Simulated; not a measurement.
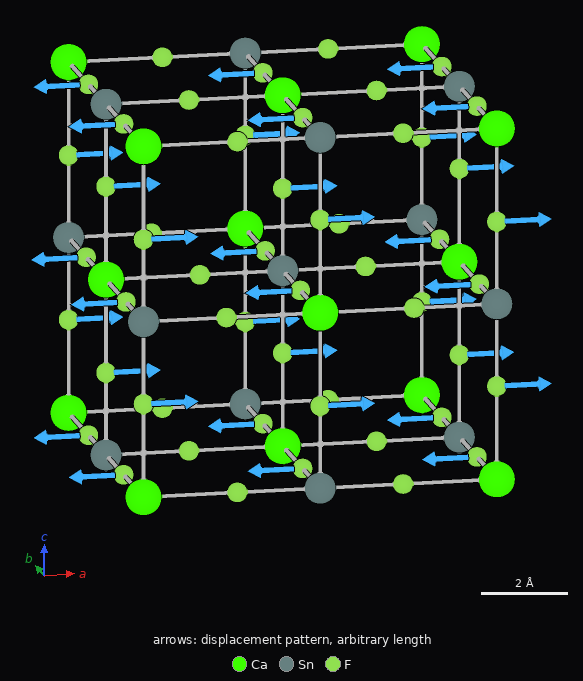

One vibrational mode of solid CaSnF6 at the zone centre. The blue arrows give the relative displacements of the atoms. Style: ball-and-stick. Shown: the conventional cell (4 times the calculation's cell), slightly off an axis. Lengths and directions refer to the drawn axes.

All numbers below come from an electronic-structure code, DFT PBEsol, scalar-relativistic, plane waves, PAW. (plane-wave cutoff 420 eV; k-point mesh 6 × 6 × 6; occupations gaussian; smearing width 0.05 eV; no spin polarisation)

Frequencies are those without the non-analytic (LO–TO) term.

Describe the mode and give its frequency.

Answer. This is the T₂u mode (triply degenerate; one member of the set is drawn) at 3.90 THz, optical level 2 of 8, counted from below, silent by symmetry (neither infrared- nor Raman-active). The Ca and Sn atoms stay at rest; atoms of one kind move against one another, with no net shift of their sublattice; the Ca–F, F–Sn bond lengths don't change to first order, so for these it is a bending, tilting or sliding motion.

Timing: the PBEsol phonon run behind this took 56 s on 2 threads of Arm Neoverse V1, with a peak memory of 0.61 GiB. The command was `dft run input.yaml --threads 2 --pin off --max-ram 5120MiB --backend cpu --events-out ev --progress --plain --runs-dir out`. The host was shared, and the program was a development build.
